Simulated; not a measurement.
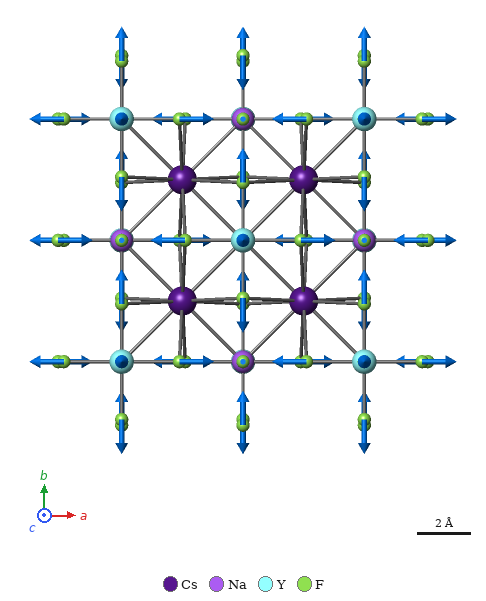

This is a relaxation of solid Cs$_{2}$NaYF$_{6}$ (built on the measured structure type). The starting structure is drawn; blue arrows show the displacements (the part carried along by the change of the cell is left out), magnified 50 times.

The picture is a ball-and-stick view of the conventional cell (4 times the calculation's cell), seen along the c axis. Lengths and directions refer to the drawn axes.

These are results of DFT, r2SCAN, plane waves, PAW, not measurements. (plane-wave cutoff 500 eV; k-point mesh 4 × 4 × 4; occupations fermi dirac; smearing width 0.02 eV; no spin polarisation; cell and atoms relaxed; force threshold 0.005 eV/Å)

> Atoms of which element are displaced furthest, and by how much?

Fluorine: up to 0.026 Å, against 0.000 Å for caesium.

> What did the optimiser do to the structure, and how much energy did it gain?

After 3 accepted moves (4 points after the start) the energy has fallen by 67.8 meV per cell of the calculation. The largest force component goes from 0.046 to 0.00049 eV/Å. Pressure: −1.98 GPa at the start and 0.01 GPa at the end. The SCF was repeated once at an unchanged geometry on a basis and grid sized afresh for the cell, which shifted the energy by 6.0 meV per cell of the calculation at most. The largest moves relative to the cell, 0.026 Å, are those of F atoms. Cs and Na and Y stay in place. The drawn cell changes as follows: a = b = c 9.203 → 9.027 Å (−1.9 %); the volume changes by −5.6 %. Some distances before and after: F–Na 2.410 → 2.337 Å, Cs–F 3.256 → 3.192 Å, F–Y 2.192 → 2.176 Å. The space group stays Fm-3m (No. 225).

Run time: the r2SCAN relaxation behind this (10 atoms in its input) took 16 s of wall time on 2 threads of AMD EPYC 7R13 (Zen 3), with a peak memory of 1.2 GiB. The command was `dft run input.yaml --threads 2 --pin off --max-ram 20275MiB --backend cpu --events-out ev --progress --plain --runs-dir out`. The host was shared with other jobs. The program was a development build.
